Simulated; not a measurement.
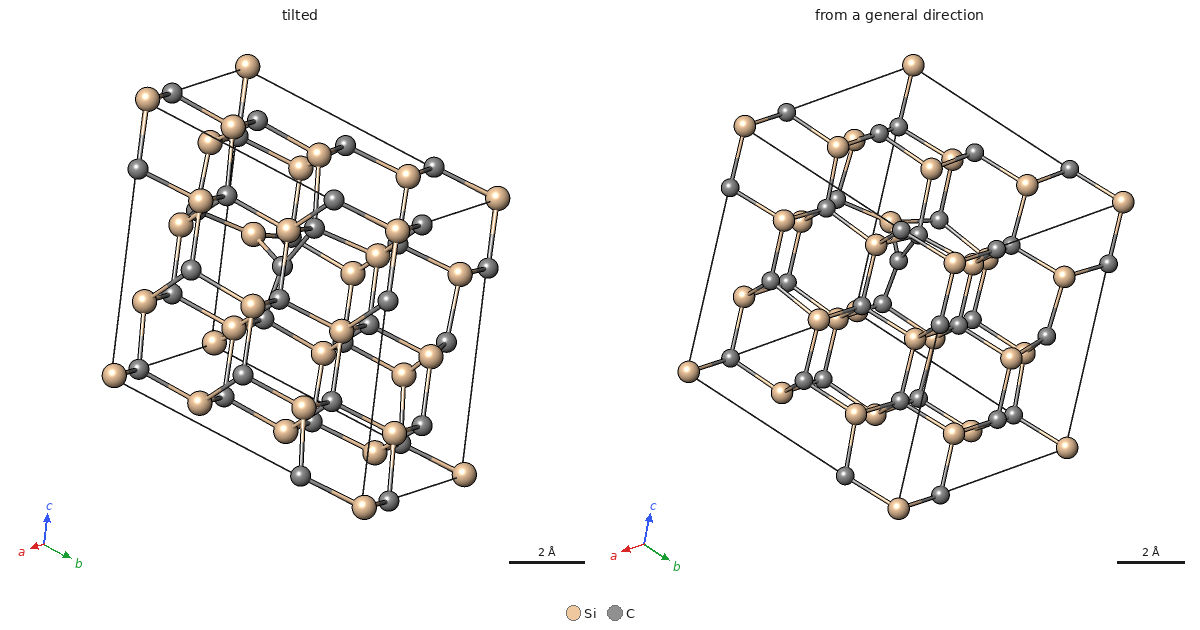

The image is a ball-and-stick drawing of a crystal, viewed slightly off an axis and from a general direction. One supercell is outlined, and atoms on its boundary appear in each equivalent place. The host is SiC, in a cell of 32 sites, and the cell carries a charge of +1.

Spot the defect.

Answer. An interstitial carbon atom. It is bonded to two C and one Si (about 1.5 Å to C, 1.7 Å to Si).

The numbers come from DFT PBE, scalar-relativistic, plane waves, PAW, using an energy cutoff of 420 eV, k-grid 2×2×2, Gaussian smearing of 0.01 eV, collinear spins.

Is the defect magnetic?

Answer. Yes, a net moment of 1.0 μB per cell in this solution.

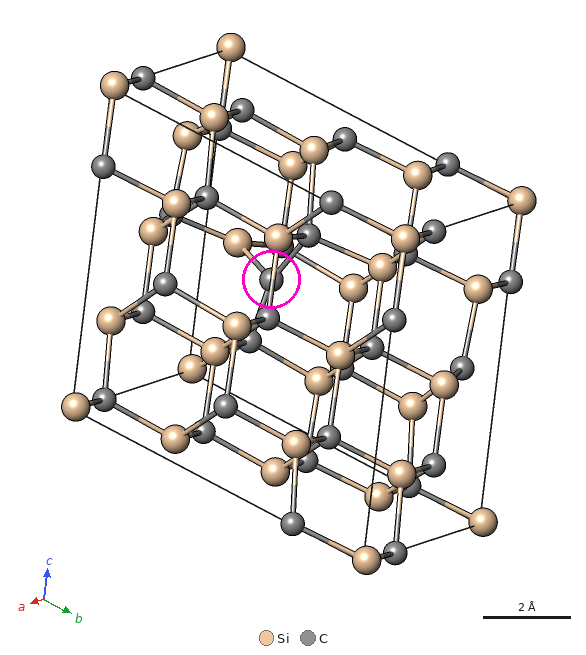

The same cell with a ring at the defect's site.

The atoms were relaxed in the host's cell with DFT PBE, scalar-relativistic, plane waves, PAW.

Cost: the PBE relaxation behind this (33 atoms in its input) took 49 s of wall time on 4 threads of AMD EPYC 9R45 (Zen 5), with a peak memory of 1.1 GiB. The machine was shared, and the program was a development build.
